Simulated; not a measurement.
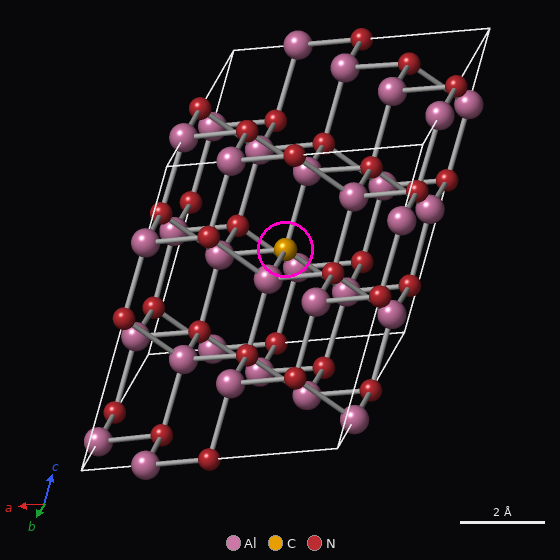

Ball-and-stick model, viewed from a general direction. The supercell is drawn as a box. The host is AlN, in a cell of 32 sites, and the cell is neutral. A ring marks the defect's site.

Describe the defect.

Carbon on a nitrogen site (a substitutional impurity). It is bonded to four Al in a tetrahedral arrangement at about 2.0 Å.

Results below were computed with DFT PBE, scalar-relativistic, plane waves, PAW; the settings were plane waves up to 420 eV, a 2×2×2 k-point mesh, Gaussian smearing of 0.01 eV, collinear spins.

Does the calculation give a net moment?

Yes, a net moment of 1.0 μB per cell in this solution.

The atoms were relaxed in the host's cell with the program, DFT PBE, scalar-relativistic, plane waves, PAW.

Timing: the PBE relaxation behind this (32 atoms in its input) needed 29 s of wall time on 4 threads (processor not recorded). The program was a development build.
